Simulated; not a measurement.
## Run report: AlGa₃N₄, single-point calculation

System: AlGa₃N₄ (8 atoms in the cell).
Method: DFT LDA, scalar-relativistic, plane waves, PAW, no spin polarisation.

The structure derives from a Materials Project entry. Figures and captions count atoms from 1; the log counts them from 0 in places.

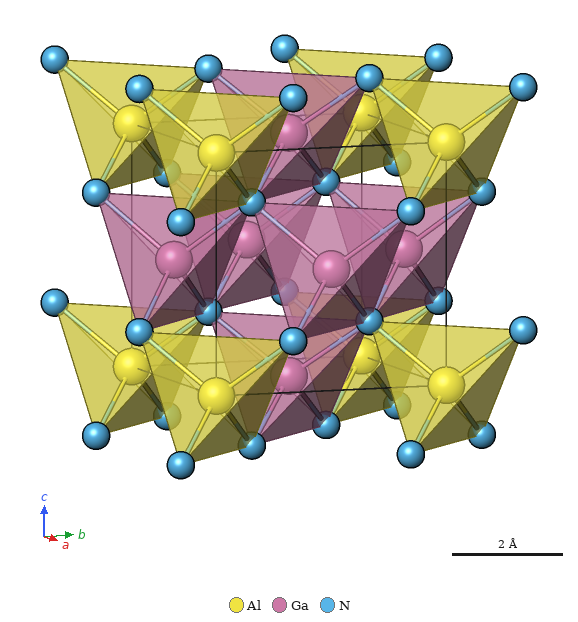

*The input geometry (polyhedral view of the cell of the calculation, seen slightly off an axis; polyhedra are completed across the faces of the cell).*

## Key numbers

| quantity | value |
| --- | --- |
| outcome | converged |
| space group (tolerance 0.01 Å) | P-43m (215) |
| electrons treated | 62 |
| free energy | −13136.0008 eV |
| Fermi energy | 9.814 eV |
| gap on the k-point mesh | 2.35 eV |
| pressure | −5.81 GPa |
| largest force (length of the vector) | 0.173 eV/Å |
| hardware | 2 threads of Oxide Virtual Turin-like (Zen 5), 32 GiB of memory available, shared host |
| wall time | 1 s (CPU time 1.8 s) |
| peak memory | 0.36 GiB |

## Notes

The cell is under a tension of 5.8 GPa at this level, so it is not at its volume of zero pressure.

## Input file
```yaml
crystal:
  lattice:
    - [4.47168536, 0.0, 0.0]
    - [0.0, 4.47168536, 0.0]
    - [0.0, 0.0, 4.47168536]
  atoms:
    - { symbol: Al, position: [0.0, 0.0, 0.0] }
    - { symbol: Ga, position: [0.5, 0.5, 0.0] }
    - { symbol: Ga, position: [0.5, 0.0, 0.5] }
    - { symbol: Ga, position: [0.0, 0.5, 0.5] }
    - { symbol: "N", position: [0.75571442, 0.75571442, 0.24428558] }
    - { symbol: "N", position: [0.75571442, 0.24428558, 0.75571442] }
    - { symbol: "N", position: [0.24428558, 0.75571442, 0.75571442] }
    - { symbol: "N", position: [0.24428558, 0.24428558, 0.24428558] }
basis:
  ecutwfc: 420
kpoints:
  mp_grid: { grid: [4, 4, 4] }
hamiltonian:
  xc: lda
scf:
  occupations: { method: gaussian, width: 0.1 }
output:
  forces: true
  stress: true
  eigenvalues: true
```

Launch command:
```bash
dft run input.yaml --threads 2 --pin off --max-ram 6144MiB --backend cpu --events-out ev --progress --plain --runs-dir out
```

## What the program printed
```
Engine: dft, x86_64-unknown-linux-gnu
Pseudopotentials: kind: paw
Pseudopotential: Al, paw, valence charge 3, recommended cutoff 420 eV (normal), Al.paw
Pseudopotential: Ga, paw, valence charge 13, recommended cutoff 420 eV (normal), Ga.paw
Pseudopotential: N, paw, valence charge 5, recommended cutoff 420 eV (normal), N.paw
Functional definition: SPW92
  exchange = slater_x
  correlation = pw_c
Crystal: 8 atoms, lattice volume = 89.416 Å³
Basis set: ecut = 420 eV, 1743 PW (Γ)
Bands: 39, of which v1, the nominal top of the filled ones, is band 31 counted from 1 (30 counted from 0)
Symmetry: 24 space group operations
Space group: P-43m (ITA 215), of the structure as read, at distance tolerance 4.5e-5 Å
k-points: 10 of 64 (time reversal used)
Non-local potential: Al, projectors of the file, l = 0: 2, l = 1: 2, l = 2: 1
Non-local potential: Ga, projectors of the file, l = 0: 2, l = 1: 2, l = 2: 3, l = 3: 1
Non-local potential: N, projectors of the file, l = 0: 2, l = 1: 2, l = 2: 1
PAW form: soft (Blöchl's): semilocal exchange-correlation on the pseudo side does not see the compensation charge
PAW frozen core: Al, regenerated for the run's functional, and the local potential with it (the file was generated under x = pbe(κ = 0.804, μ = 0.2195149727645171), c = pbe(β = 0.06672455060314922))
PAW frozen core: Ga, regenerated for the run's functional, and the local potential with it (the file was generated under x = pbe(κ = 0.804, μ = 0.2195149727645171), c = pbe(β = 0.06672455060314922))
PAW frozen core: N, regenerated for the run's functional, and the local potential with it (the file was generated under x = pbe(κ = 0.804, μ = 0.2195149727645171), c = pbe(β = 0.06672455060314922))
PAW one-centre angular grid: Al, 110 points (default); XC on 64 Gauss nodes
PAW one-centre angular grid: Ga, 590 points (default); XC on 64 Gauss nodes
PAW one-centre angular grid: N, 110 points (default); XC on 64 Gauss nodes
Initial density: superposition of atomic densities (neutral atoms: chi_scale 0, normalization atom), corrected by the library's trained network
Initial wavefunctions: pseudopotential atomic-orbital guess
Functional: x = slater, c = lda
SCF iter   1: F=—  HF=-13136.041155 eV  |F-HF|=—  |Δ(HF+E_count)|=         —  Δρ=1.24e-2  dr2=1.35e-1  ethr=1.77e-3  ⟨swp⟩=6.0  Hψ=1541  notcnv=0
preconditioner: auto → Resta (q_TF=auto, 2.567 Å⁻¹)  ε∞=4.7  [insulator: Δε(μ)=2.252 eV  Ē_g=16.081 eV  σ=0.100 eV  W_gap=1.00  n_scr=26 (ndim 8)  ℏωp=30.9 eV  f_vac=0.000  D(μ)=0.00/eV (n_scr^D=0)  ε∞_Penn≈4.7]
SCF iter   2: F=—  HF=-13136.002990 eV  |F-HF|=—  |Δ(HF+E_count)|=   3.82e-2  Δρ=3.50e-3  dr2=5.99e-3  ethr=2.19e-4  ⟨swp⟩=2.2  Hψ=627  notcnv=0  defer=19
SCF iter   3: F=—  HF=-13136.001191 eV  |F-HF|=—  |Δ(HF+E_count)|=   1.80e-3  Δρ=1.55e-3  dr2=1.18e-3  ethr=9.67e-6  ⟨swp⟩=1.3  Hψ=365  notcnv=0  defer=16
automatic band count: iteration 3 solves 38 bands in place of 39: the levels show a gap, and the empty bands left out lie too high to hold charge; the band table lists the bands solved (type scf.n_extra_bands for more)
SCF iter   4: F=—  HF=-13136.000773 eV  |F-HF|=—  |Δ(HF+E_count)|=   4.18e-4  Δρ=1.36e-4  dr2=1.07e-5  ethr=1.91e-6  ⟨swp⟩=2.0  Hψ=466  notcnv=0  defer=16
SCF iter   5: F=—  HF=-13136.000771 eV  |F-HF|=—  |Δ(HF+E_count)|=   1.29e-6  Δρ=7.67e-5  dr2=2.97e-6  ethr=1.73e-8  ⟨swp⟩=2.0  Hψ=670  notcnv=0  defer=16
SCF iter   6: F=—  HF=-13136.000770 eV  |F-HF|=—  |Δ(HF+E_count)|=   1.87e-6  Δρ=1.75e-5  dr2=2.93e-7  ethr=4.79e-9  ⟨swp⟩=2.0  Hψ=551  notcnv=0  defer=16
SCF iter   7: F=-13136.000770 eV  HF=-13136.000770 eV  |F-HF|=3.27e-9  |Δ(HF+E_count)|=   4.78e-8  Δρ=3.86e-6  dr2=1.20e-8  ethr=1.61e-10  ⟨swp⟩=7.8  Hψ=1565  notcnv=0
SCF 1 converged in 7 iterations: F = -13136.000770 eV  dr2 = 1.20e-8
  greatest PAW one-centre occupation: 0.996 electrons in one spin orbital (limit 2), on the Ga atom at site 3 (counted from 0), in its partial waves of l = 2
```

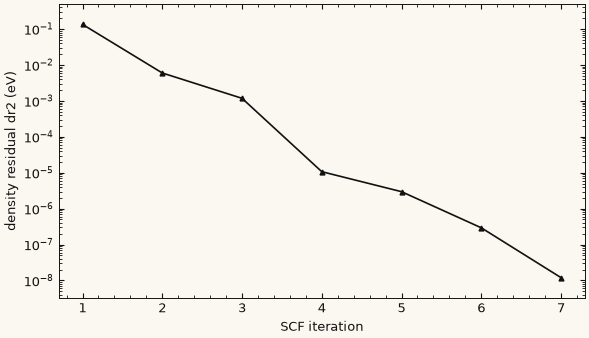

*Convergence of the self-consistent field: density residual dr2 against the SCF iteration.*

The residual falls at every step.

```
SCF converged after 7 iterations
Free energy (F): -13136.000770 eV
Harris-Foulkes:  -13136.000770 eV  (|F-HF|=3.27e-9)
Internal energy: -13136.000770 eV  (E = F + TS)
E sigma→0 (E₀):  -13136.000770 eV
Fermi energy:    9.814253 eV
--- Per-component energies (eV) ---
  E_band       = -37.428073
  E_kinetic    = 898.259560
  E_local      = -6522.044572  (includes V_loc(G=0)·N_el)
  E_nonlocal   = 1490.032852
  E_hartree    = 2976.672897
  E_xc         = -483.531774
  E_vxc        = -509.466030  (∫ρ·V_xc dr)
  E_paw        = -6667.094806  (= ΣΔE_a)
  E_vpaw       = -1347.554945  (= ΣTr[D̂ρ^β])
  E_aug_tail   = 0.000148  (compensation charges beyond the density's cutoff)
  E_ewald      = -4833.856408
  E_core_change = 5.561332  (= ΣΔE_core)
  E_smearing   = -0.000000  (= −TS)
  E_closure    = -0.000000  (closes the sum)
  Σ components = -13136.000770   (vs F -13136.000770, Δ=0.00e0)
--- Forces (eV/Å), atoms counted from 1 ---
  atom   1  Al    -0.00000000    -0.00000000    -0.00000000
  atom   2  Ga    -0.00000000     0.00000000     0.00000000
  atom   3  Ga    -0.00000000     0.00000000     0.00000000
  atom   4  Ga    -0.00000000     0.00000000    -0.00000000
  atom   5  N     -0.09995095    -0.09995095     0.09995095
  atom   6  N     -0.09995095     0.09995095    -0.09995095
  atom   7  N      0.09995095    -0.09995095    -0.09995095
  atom   8  N      0.09995095     0.09995095     0.09995095
  max |Σ_I F_I| component: 4.16e-17 eV/Å
--- Stress (GPa, compression-positive) ---
       -5.812942       0.000000       0.000000
        0.000000      -5.812942      -0.000000
        0.000000       0.000000      -5.812942
  P = ⅓ Tr σ = -5.8129 GPa (-58.129 kbar)
--- Band table (eV; the first three rows and the last of 10) ---
  k-point 0: bands = ["-6.8891", "-5.7548", "-5.7548", "-5.7548", "-4.6615", "-4.6401", "-4.6401", "-4.6401", "-4.5635", "-4.5635", "-4.4306", "-4.4306", "-4.4306", "-4.3958", "-4.3958", "-4.3354", "-2.7492", "-2.7492", "-2.7492", "2.5463", "2.5463", "3.3408", "6.1757", "6.1757", "6.1757", "6.1792", "6.1792", "6.1792", "8.6382", "8.6382", "8.6382", "10.9856", "12.0211", "12.0211", "12.0211", "14.9608", "14.9608", "16.9926"]
  k-point 1: bands = ["-6.6493", "-5.8143", "-5.7560", "-5.7560", "-4.6442", "-4.6323", "-4.6323", "-4.5896", "-4.5453", "-4.5363", "-4.4911", "-4.4911", "-4.4280", "-4.4188", "-4.3956", "-4.3553", "-3.3715", "-2.6349", "-2.6349", "2.7963", "3.0924", "3.8305", "5.5491", "5.6567", "5.6567", "5.7311", "6.4853", "6.4853", "7.3406", "8.2335", "8.2335", "12.2944", "12.6903", "13.2187", "13.2187", "15.3974", "15.9530", "17.4517"]
  k-point 2: bands = ["-6.2099", "-6.0407", "-5.7572", "-5.7572", "-4.5991", "-4.5949", "-4.5949", "-4.5767", "-4.5767", "-4.5447", "-4.5148", "-4.5030", "-4.4136", "-4.4045", "-4.3840", "-4.2569", "-4.1770", "-2.5217", "-2.5217", "3.1772", "3.5060", "4.8401", "4.9397", "5.2261", "5.2261", "5.3322", "5.8217", "7.1647", "7.1647", "7.4462", "7.4462", "13.4879", "13.5865", "14.7837", "14.7837", "16.1799", "16.2655", "17.1211"]
  k-point 9: bands = ["-6.0681", "-5.8588", "-5.8588", "-5.8588", "-4.6499", "-4.6499", "-4.6499", "-4.5780", "-4.5780", "-4.4673", "-4.4673", "-4.4673", "-4.3673", "-4.3673", "-4.3673", "-3.3494", "-3.3494", "-3.3494", "-2.8626", "1.7107", "1.7107", "1.7107", "2.3373", "7.6411", "7.6411", "7.6411", "7.8992", "7.8992", "7.9591", "7.9591", "7.9591", "13.5093", "13.5093", "13.5093", "14.7853", "17.5198", "17.5198", "17.5198"]
```

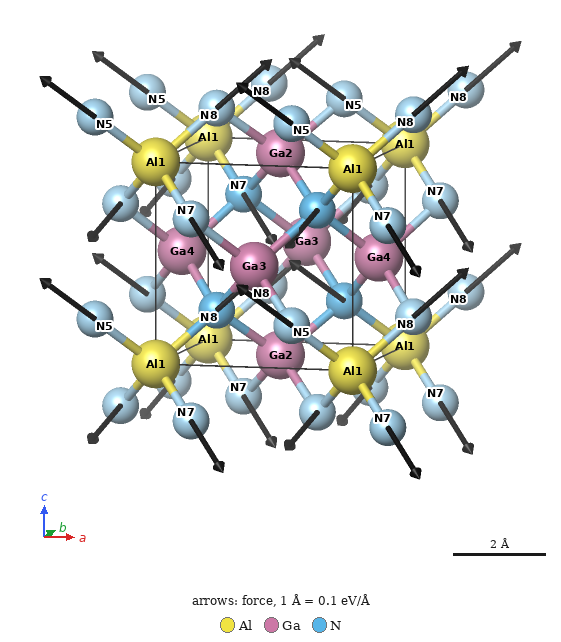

*Forces on the atoms as black arrows (ball-and-stick view of the cell of the calculation, seen slightly off an axis; neighbours outside the cell are drawn fainter; atoms are numbered from 1 in the order of the input).*

The largest act on all 4 N atoms (0.17 eV/Å). The geometry is not a stationary point of this energy.

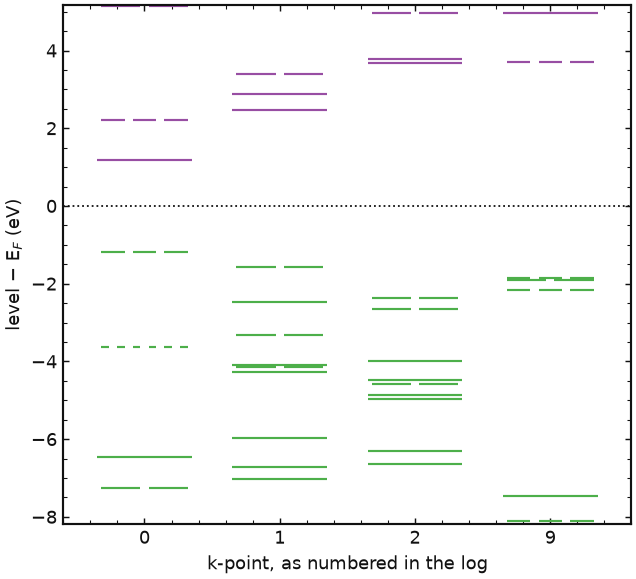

*Kohn–Sham levels near the Fermi level (dotted) at the few k-points that the log prints; levels within 0.02 eV of each other stand side by side.*

Among these points the highest filled and lowest empty levels are 2.35 eV apart, which is the gap on the mesh.
